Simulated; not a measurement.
**BaSrO2: 5 runs along one coordinate**

System: BaSrO2 (R-3m, 4 atoms in the cell).
Method: DFT LDA, scalar-relativistic, plane waves, PAW, no spin polarisation.

The 5 runs differ only in the geometry, by a strain of the cell at fixed fractional positions. Against run 3, the strain is εzz = η. The structure derives from a Materials Project entry.

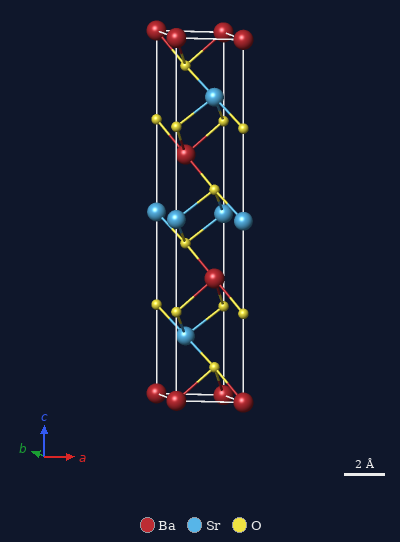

Figure 1. The structure of run 3 (ball-and-stick view of the cell 3 times as large as that of the calculation, set on its symmetry axes, seen slightly off an axis).

**Input of run 3**
```yaml
crystal:
  lattice:
    - [1.72155, 0.9939373559, 6.0907279632]
    - [-1.72155, 0.9939373559, 6.0907279632]
    - [0.0, -1.9878747118, 6.0907279632]
  atoms:
    - { symbol: Ba, position: [0.0, 0.0, 0.0] }
    - { symbol: Sr, position: [0.5, 0.5, 0.5] }
    - { symbol: O, position: [0.7552860908, 0.7552860908, 0.7552860908] }
    - { symbol: O, position: [0.2447139092, 0.2447139092, 0.2447139092] }
basis:
  ecutwfc: 520.0
kpoints:
  mp_grid: { grid: [9, 9, 9] }
hamiltonian:
  xc: lda
  pseudopotentials: { kind: paw }
scf:
  occupations: { method: gaussian, width: 0.05 }
output:
  forces: true
  stress: true
  eigenvalues: true
```

Command:
```bash
dft run input.yaml --threads 1 --pin off --max-ram 2048MiB --backend cpu --events-out ev --progress --plain --runs-dir out
```

Lattice vectors (Å) and fractional positions of run 3:
```
   1.721550    0.993937    6.090728
  -1.721550    0.993937    6.090728
   0.000000   -1.987875    6.090728
Ba  0.000000  0.000000  0.000000
Sr  0.500000  0.500000  0.500000
O   0.755286  0.755286  0.755286
O   0.244714  0.244714  0.244714
```

Run 2 differs from it as follows:
```diff
-    - [1.72155, 0.9939373559, 6.0907279632]
-    - [-1.72155, 0.9939373559, 6.0907279632]
-    - [0.0, -1.9878747118, 6.0907279632]
+    - [1.72155, 0.9939373559, 5.7253]
+    - [-1.72155, 0.9939373559, 5.7253]
+    - [0.0, -1.9878747118, 5.7253]
```

**Results, with one run withheld**

```tsv
run	strain parameter η (%)	free energy per atom, from the lowest run given (meV)	pressure (GPa)	gap on the mesh (eV)
1	−12.0001	409.64	47.45	1.04
2	−5.9997	?	?	?
3	0.0000	38.89	18.17	1.86
4	5.9999	0.00	8.19	2.09
5	11.9997	48.28	0.69	1.96
```

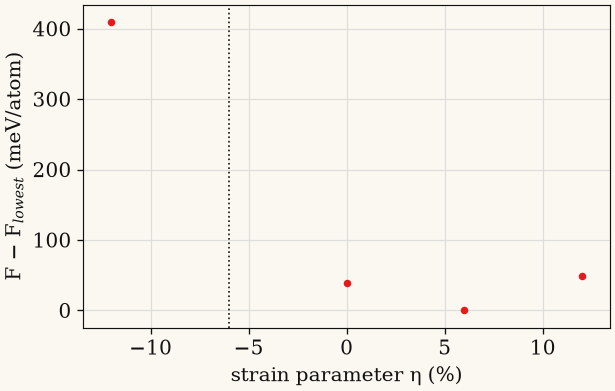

Figure 2. Free energy per atom of the runs given; the dotted line marks run 2.

Estimate the energy of run 2 from the others.

A quadratic polynomial in the coordinate, fitted to the 4 runs given, misses them by at most 2.29 meV per atom. With x = η − 1.4999, it reads F = 21.041 − 11.079 x + 1.31 x² (meV per atom). At run 2 it gives 177.81 meV per atom, and the run itself gives 173.79. The fit has its minimum at η = 5.7285 %. So low a polynomial doesn't follow these energies more closely. The gap on the mesh lies between 1.04 eV (run 1) and 2.09 eV (run 4); run 2 has 1.48 eV. These are gaps of this functional on this mesh, which can miss the band edges; they aren't the measured gap.

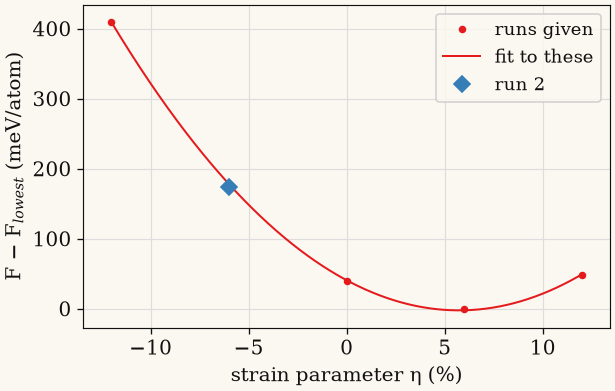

Figure 3. The fit and the withheld run.

**Output, shortened to warnings, some set-up lines, iterations and results (run 2)**
```
Basis set: ecut = 520 eV, 1563 PW (Γ), FFT grids on a1−a3, a2−a3, a3
Symmetry: 12 space group operations
k-points: 85 of 729
Initial density: superposition of atomic densities (neutral atoms: chi_scale 0, normalization atom), corrected by the library's trained network
[...]
SCF iter   1: F=—  HF=-10339.306031 eV  |F-HF|=—  |Δ(HF+E_count)|=         —  Δρ=1.37e-2  dr2=1.09e-1  ethr=1.77e-3  ⟨swp⟩=7.8  Hψ=11255  notcnv=0
SCF iter   2: F=—  HF=-10339.280675 eV  |F-HF|=—  |Δ(HF+E_count)|=   2.54e-2  Δρ=3.31e-3  dr2=1.87e-3  ethr=3.40e-4  ⟨swp⟩=2.8  Hψ=3342  notcnv=0
SCF iter   3: F=—  HF=-10339.280036 eV  |F-HF|=—  |Δ(HF+E_count)|=   6.39e-4  Δρ=1.31e-3  dr2=4.06e-4  ethr=5.85e-6  ⟨swp⟩=2.0  Hψ=2611  notcnv=0
SCF iter   4: F=—  HF=-10339.279945 eV  |F-HF|=—  |Δ(HF+E_count)|=   9.10e-5  Δρ=3.44e-4  dr2=4.47e-5  ethr=1.27e-6  ⟨swp⟩=1.7  Hψ=1974  notcnv=0
SCF iter   5: F=—  HF=-10339.279931 eV  |F-HF|=—  |Δ(HF+E_count)|=   1.43e-5  Δρ=6.30e-5  dr2=6.57e-7  ethr=1.40e-7  ⟨swp⟩=2.0  Hψ=2255  notcnv=0
SCF iter   6: F=-10339.279931 eV  HF=-10339.279931 eV  |F-HF|=7.31e-10  |Δ(HF+E_count)|=   3.73e-8  Δρ=9.52e-6  dr2=1.58e-8  ethr=3.13e-10  ⟨swp⟩=7.0  Hψ=9851  notcnv=0
SCF 1 converged in 6 iterations: F = -10339.279931 eV  dr2 = 1.58e-8
SCF converged after 6 iterations
Free energy (F): -10339.279931 eV
Harris-Foulkes:  -10339.279931 eV  (|F-HF|=7.31e-10)
Internal energy: -10339.279931 eV  (E = F + TS)
E sigma→0 (E₀):  -10339.279931 eV
Fermi energy:    12.598217 eV
--- Per-component energies (eV) ---
  E_band       = 35.310241
  E_kinetic    = 787.364093
  E_local      = -1209.018659  (includes V_loc(G=0)·N_el)
  E_nonlocal   = 369.818400
  E_hartree    = 371.168012
  E_xc         = -494.269112
  E_vxc        = -498.118474  (∫ρ·V_xc dr)
  E_paw        = -7950.554045  (= ΣΔE_a)
  E_vpaw       = -157.073406  (= ΣTr[D̂ρ^β])
  E_aug_tail   = 0.001511  (compensation charges beyond the density's cutoff)
  E_ewald      = -2214.560624
  E_core_change = 0.770494  (= ΣΔE_core)
  E_smearing   = -0.000000  (= −TS)
  E_closure    = -0.000000  (closes the sum)
  Σ components = -10339.279931   (vs F -10339.279931, Δ=0.00e0)
--- Forces (eV/Å), atoms counted from 1 ---
  atom   1  Ba     0.00000000     0.00000000    -0.00000000
  atom   2  Sr    -0.00000000     0.00000000    -0.00000000
  atom   3  O      0.00000000    -0.00000000     0.43059591
  atom   4  O     -0.00000000     0.00000000    -0.43059591
  max |Σ_I F_I| component: 5.55e-17 eV/Å
--- Stress (GPa, compression-positive) ---
       30.848951       0.000000      -0.000000
        0.000000      30.848951      -0.000000
       -0.000000      -0.000000      31.590795
  P = ⅓ Tr σ = 31.0962 GPa (310.962 kbar)
```

Timing: 5 timed runs behind this (LDA single point; inputs of 4 atoms) took 13 to 19 s of wall time each (median 18 s), on one thread of Arm Neoverse N1. The hosts were shared, so the times are rough. The program was a development build.
